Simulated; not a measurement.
## Fe9Co7: band-structure calculation (part 1 of 2)

System: Fe9Co7 (Pm-3m, 16 atoms in the cell).
Method: DFT PBE, scalar-relativistic, plane waves, PAW, spin-polarised.

The structure derives from a Materials Project entry. Figures and captions count atoms from 1; the log counts them from 0 in places.

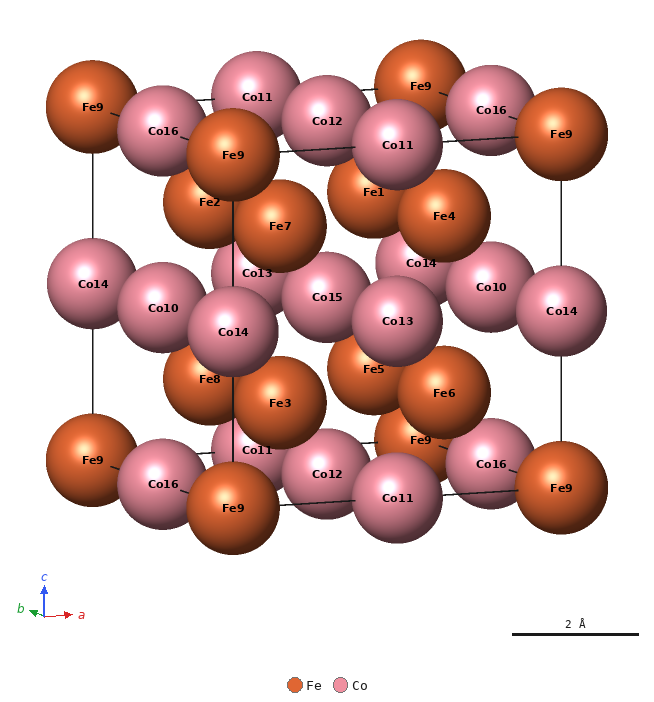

The structure as given in the input (spheres-only view of the cell of the calculation, seen slightly off an axis; atoms are numbered from 1 in the order of the input).

**The input**
```yaml
crystal:
  lattice:
    - [5.6946403424, 0.0, 0.0]
    - [0.0, 5.6946403424, 0.0]
    - [0.0, 0.0, 5.6946403424]
  atoms:
    - { symbol: Fe, position: [0.7498745975, 0.7498745975, 0.7498745975], spin: 3.08 }
    - { symbol: Fe, position: [0.2501254025, 0.7498745975, 0.7498745975], spin: 3.08 }
    - { symbol: Fe, position: [0.2501254025, 0.2501254025, 0.2501254025], spin: 3.08 }
    - { symbol: Fe, position: [0.7498745975, 0.2501254025, 0.7498745975], spin: 3.08 }
    - { symbol: Fe, position: [0.7498745975, 0.7498745975, 0.2501254025], spin: 3.08 }
    - { symbol: Fe, position: [0.7498745975, 0.2501254025, 0.2501254025], spin: 3.08 }
    - { symbol: Fe, position: [0.2501254025, 0.2501254025, 0.7498745975], spin: 3.08 }
    - { symbol: Fe, position: [0.2501254025, 0.7498745975, 0.2501254025], spin: 3.08 }
    - { symbol: Fe, position: [0.0, 0.0, 0.0], spin: 2.71 }
    - { symbol: Co, position: [0.0, 0.5, 0.5], spin: 2.01 }
    - { symbol: Co, position: [0.5, 0.0, 0.0], spin: 2.02 }
    - { symbol: Co, position: [0.5, 0.5, 0.0], spin: 2.01 }
    - { symbol: Co, position: [0.5, 0.0, 0.5], spin: 2.01 }
    - { symbol: Co, position: [0.0, 0.0, 0.5], spin: 2.02 }
    - { symbol: Co, position: [0.5, 0.5, 0.5], spin: 2.02 }
    - { symbol: Co, position: [0.0, 0.5, 0.0], spin: 2.02 }
basis:
  ecutwfc: 420
kpoints:
  mp_grid: { grid: [6, 6, 6] }
  band_path:
    path:
      - [[0.0, 0.0, 0.0], [0.0, 0.5, 0.0], [0.5, 0.5, 0.0], [0.0, 0.0, 0.0], [0.5, 0.5, 0.5], [0.0, 0.5, 0.0]]
      - [[0.5, 0.5, 0.5], [0.5, 0.5, 0.0]]
    npoints: 10
hamiltonian:
  xc: pbe
scf:
  occupations: { method: gaussian, width: 0.1 }
  n_extra_bands: 40
output:
  forces: true
  stress: true
  eigenvalues: true
  populations: true
  dos: { projected: true, de: 0.02, nscf_kmesh: { grid: [9, 9, 9] } }
  bader: false
  write_density: true
  write_potential: true
  elf: true
  volumetric_format: npy
magnetization:
  spin_polarized: true
checkpoint:
  read: start.run
  write: ck
  compress: false
  write_wavefunctions: false
  write_every: 100000
```

Hardware: 4 threads of Intel Xeon @ 2.50GHz (Skylake/Cascade Lake), 189 GiB of memory available, shared host.

Command:
```bash
dft run input.yaml --threads 4 --pin off --max-ram 10240MiB --backend cpu --events-out ev --progress --plain --runs-dir out
```

**Log**
```
Warning: the band count 172 (scf.n_extra_bands) hosts the net moment |M| = 41.4600 μB (N_el = 263) but caps the reachable moment at 2·n_bands − N_el = 81.0000 μB, below the 183 bands that the automatic rule leaves for it — a moment growing past the seed, or the majority channel's smearing tail, pins there with fewer empty majority states than that count leaves; raise or omit scf.n_extra_bands unless the cap is intended
Warning: checkpoint.read: spin seed differs: saved a39964974e74…, current a8b6e4240b90…; the loaded state replaces the seed-built initial guess (but the starting_ns of a DFT+U solve that opens without the state's occupation matrices), so the run may converge into the producing seed's basin, or, where the symmetry group that follows from this deck's starting moments and starting_ns does not hold the saved magnetisation, lose that magnetisation at its first build. Where atoms have moved since the state was saved, this difference can also decide whether moments are moved with them. A self-consistent run of this deck without the state starts from its starting moments and, under a DFT+U term, its starting_ns
scf.n_extra_bands = 40 over 132 filled bands (N_el = 263.0): the run solves 172 bands
Engine: dft, x86_64-unknown-linux-gnu
Pseudopotentials: kind: paw
Pseudopotential: Fe, paw, valence charge 16, recommended cutoff 420 eV (normal), Fe.paw
Pseudopotential: Co, paw, valence charge 17, recommended cutoff 420 eV (normal), Co.paw
Functional definition: PBE
  parameter kappa = 0.804
  parameter beta = 0.06672455060314922
  exchange = pbe_x(kappa = kappa, mu = beta*pi^2/3)
  correlation = pbe_c(beta = beta)
Crystal: 16 atoms, lattice volume = 184.671 Å³
Basis set: ecut = 420 eV, 3695 PW (Γ), exchange–correlation on 80×80×80 points (8 copies of the dense FFT grid, shifted against one another)
Bands: 172, of which v1, the nominal top of the filled ones, is band 132 counted from 1 (131 counted from 0)
Symmetry: 48 space group operations
Space group: Pm-3m (ITA 221), of the structure as read, at distance tolerance 5.7e-5 Å
Magnetic group: BNS 221.92 (UNI 1594), of the structure as read, at distance tolerance 5.7e-5 Å
k-points: 20 of 216
Non-local potential: Fe, projectors of the file, l = 0: 3, l = 1: 2, l = 2: 3, l = 3: 1
Non-local potential: Co, projectors of the file, l = 0: 3, l = 1: 2, l = 2: 3, l = 3: 1
PAW form: soft (Blöchl's): semilocal exchange-correlation on the pseudo side does not see the compensation charge
PAW one-centre angular grid: Fe, 590 points (default); XC on 64 Gauss nodes
PAW one-centre angular grid: Co, 590 points (default); XC on 64 Gauss nodes
Initial density: read from a saved state, or passed on in memory by an earlier SCF of this step, an earlier step, the calling program or the single point that the run made first
Stability of the state it starts from, as read at its close in the collinear treatment: not read negative (Ritz values of 1 − χ₀K, real part plus size of imaginary part, from 0.13 to 0.87, by its mixing steps under the symmetry group of the SCF that read it); its run was given moments
Starting moments: Σ|m| = 41.46 μB on 16 of 16 sites; this step starts from the density that it was given
Initial wavefunctions: pseudopotential atomic-orbital guess
Functional: x = pbe(κ = 0.804, μ = 0.2195149727645171), c = pbe(β = 0.06672455060314922)
iter 1 solved again at ethr=7.27e-9 eV; its pass at ethr=3.10e-3 eV (dr2=1.91e-5 eV) is discarded
SCF iter   1: F=—  HF=-76208.526008 eV  |F-HF|=—  |Δ(HF+E_count)|=         —  Δρ=1.35e-6 (↑2.66e-7 ↓1.35e-6)  dr2=3.26e-9  dr2_m=7.97e-10  M=36.892 μB ∫|m|=38.995 μB  β_m=0.30  ethr=7.27e-9  ⟨swp⟩=4.1  Hψ=45182  notcnv=0
preconditioner: auto → Kerker (q_TF=auto, 2.894 Å⁻¹)  [metal: Δε(μ)=0.009 eV  Ē_g=6.704 eV  σ=0.100 eV  W_gap=0.05  n_scr=80 (ndim 8)  ℏωp=31.7 eV  f_vac=0.000  D(μ)=7.41/eV (n_scr^D=56)]
spin=Collinear: Kerker preconditioning applied to the charge; magnetization (m = ρ↑ − ρ↓) channel mixes plain (no charge-response kernel on spin).
SCF iter   2: F=-76208.526008 eV  HF=-76208.526008 eV  |F-HF|=1.18e-8  |Δ(HF+E_count)|=   2.82e-7  Δρ=2.25e-6 (↑6.44e-7 ↓2.25e-6)  dr2=1.26e-8  dr2_m=1.22e-9  M=36.892 μB ∫|m|=38.995 μB  ethr=1.24e-12  ⟨swp⟩=9.0  Hψ=39088  notcnv=0
SCF 1 converged in 2 iterations: F = -76208.526008 eV  dr2 = 1.26e-8
  greatest PAW one-centre occupation: 1.002 electrons in one spin orbital (limit 2), on the Fe atom at site 8 (counted from 0), in its partial waves of l = 1
NSCF: frozen V_eff on 62 k-points
NSCF: frozen V_eff on 35 k-points
SCF converged after 2 iterations
Magnetization: 36.8917 μB (149.9458 up, 113.0542 down)
Absolute magnetization: 38.9990 μB (∫|ρ↑−ρ↓|, with the PAW one-centre terms)
Spin contamination: 0.6602 ħ² per cell (⟨S²⟩ above its minimum at these occupations)
Per-site moments (μB) at R_I (Å): [(2.799104872142089, 1.0166535658725164), (2.799104872142087, 1.0166535658725167), (2.7991048721420895, 1.016653565872517), (2.7991048721420877, 1.0166535658725167), (2.799104872142088, 1.0166535658725167), (2.7991048721420877, 1.0166535658725169), (2.7991048721420873, 1.0166535658725169), (2.799104872142088, 1.0166535658725169), (2.4662179752615687, 1.017674004925305), (1.8315085783758471, 1.0169938259896691), (1.8381759184621702, 1.0173339723025607), (1.831508578375846, 1.0169938259896691), (1.8315085783758447, 1.0169938259896691), (1.8381759184621702, 1.0173339723025607), (1.8354077723611681, 1.0166535658725164), (1.83817591846217, 1.0173339723025607)]
Free energy (F): -76208.526008 eV
Harris-Foulkes:  -76208.526008 eV  (|F-HF|=1.18e-8)
Internal energy: -76208.488963 eV  (E = F + TS)
E sigma→0 (E₀):  -76208.507485 eV
Entropy (-TS):   -0.037045 eV (-2.315 meV/atom)
Fermi energy:    18.267518 eV
--- Per-component energies (eV) ---
  E_band       = -3812.357285
  E_kinetic    = 6303.175778
  E_local      = -39224.312148  (includes V_loc(G=0)·N_el)
  E_nonlocal   = 5161.096675
  E_hartree    = 16429.188532
  E_xc         = -2167.621345
  E_vxc        = -2793.752168  (∫ρ·V_xc dr)
  E_paw        = -22909.846734  (= ΣΔE_a)
  E_vpaw       = -6116.956530  (= ΣTr[D̂ρ^β])
  E_aug_tail   = 0.006464  (compensation charges beyond the density's cutoff)
  E_ewald      = -39800.176185
  E_smearing   = -0.037045  (= −TS)
  E_closure    = 0.000000  (closes the sum)
  Σ components = -76208.526008   (vs F -76208.526008, Δ=0.00e0)
--- Forces (eV/Å), atoms counted from 1 ---
  atom   1  Fe     0.00054867     0.00054867     0.00054867
  atom   2  Fe    -0.00054867     0.00054867     0.00054867
  atom   3  Fe    -0.00054867    -0.00054867    -0.00054867
  atom   4  Fe     0.00054867    -0.00054867     0.00054867
  atom   5  Fe     0.00054867     0.00054867    -0.00054867
  atom   6  Fe     0.00054867    -0.00054867    -0.00054867
  atom   7  Fe    -0.00054867    -0.00054867     0.00054867
  atom   8  Fe    -0.00054867     0.00054867    -0.00054867
  atom   9  Fe    -0.00000000    -0.00000000     0.00000000
  atom  10  Co     0.00000000     0.00000000    -0.00000000
  atom  11  Co    -0.00000000    -0.00000000     0.00000000
  atom  12  Co     0.00000000    -0.00000000    -0.00000000
  atom  13  Co    -0.00000000    -0.00000000     0.00000000
  atom  14  Co     0.00000000     0.00000000     0.00000000
  atom  15  Co     0.00000000    -0.00000000     0.00000000
  atom  16  Co     0.00000000    -0.00000000    -0.00000000
  max |Σ_I F_I| component: 5.96e-18 eV/Å
--- Stress (GPa, compression-positive) ---
        0.027177      -0.000000       0.000000
       -0.000000       0.027177      -0.000000
        0.000000      -0.000000       0.027177
  P = ⅓ Tr σ = 0.0272 GPa (0.272 kbar)
--- Band table (eV; the first three rows and the last of 40) ---
  k-point 0 ↑: bands = ["-78.1606", "-78.1534", "-78.1525", "-78.1525", "-78.1456", "-78.1456", "-78.1445", "-70.6248", "-70.6196", "-70.6196", "-70.6196", "-70.6147", "-70.6147", "-70.6147", "-70.6100", "-69.8563", "-41.4354", "-41.4354", "-41.4354", "-41.4325", "-41.4325", "-41.4325", "-41.4275", "-41.4275", "-41.4275", "-41.3944", "-41.3944", "-41.3944", "-41.3918", "-41.3918", "-41.3918", "-41.3853", "-41.3853", "-41.3853", "-41.3835", "-41.3835", "-41.3835", "-36.7098", "-36.7098", "-36.6975",
      "-36.6975", "-36.6975", "-36.6876", "-36.6876", "-36.6876", "-36.6793", "-36.6793", "-36.6793", "-36.6466", "-36.6453", "-36.6453", "-36.6453", "-36.6403", "-36.6403", "-36.6195", "-36.6195", "-36.6195", "-36.5926", "-36.5926", "-36.5926", "-36.5770", "-35.8961", "-35.8961", "-35.8961", "9.2368", "12.7090", "12.7090", "12.7451", "12.8971", "12.8971", "12.8971", "12.9148", "12.9148", "12.9853", "12.9853", "12.9853", "13.0228", "13.0228", "13.0929", "14.2380",
      "14.2380", "14.2380", "14.2606", "14.2606", "14.2606", "14.2738", "14.2738", "14.2738", "14.5532", "14.5532", "14.5532", "14.5898", "14.5898", "14.5898", "14.6015", "14.6920", "14.6920", "15.2458", "15.2458", "15.2458", "15.5529", "15.5529", "15.5529", "15.5869", "15.5869", "15.5869", "15.7137", "15.7137", "15.7137", "15.8132", "15.8132", "15.8132", "16.2628", "16.2628", "16.2865", "16.2865", "16.3098", "16.3157", "16.3396", "16.3396",
      "16.3561", "16.3791", "16.3791", "16.3928", "16.3928", "16.3928", "16.5182", "16.5182", "16.5182", "16.5928", "16.5928", "16.5928", "16.6276", "16.6276", "16.7129", "16.7129", "17.4371", "17.4639", "17.4639", "17.4639", "17.5906", "17.5906", "17.6705", "17.6705", "17.6705", "17.7022", "17.7022", "17.7022", "17.8431", "17.8431", "17.8431", "18.0804", "18.0804", "18.0804", "18.1471", "18.1471", "18.1471", "24.3472", "24.3472", "24.5135",
      "24.5697", "24.5697", "24.5697", "25.9367", "25.9367", "25.9367", "25.9878", "25.9878", "25.9878", "27.3048", "27.3048", "27.3048"]
```

Cost: the run behind this (16 atoms in its input, 2 SCF iterations) took 3.5 min (wall time) on 4 threads of Intel Xeon at 2.5 GHz (Skylake/Cascade Lake). The machine was shared, so the time is rough. The program was a development build.
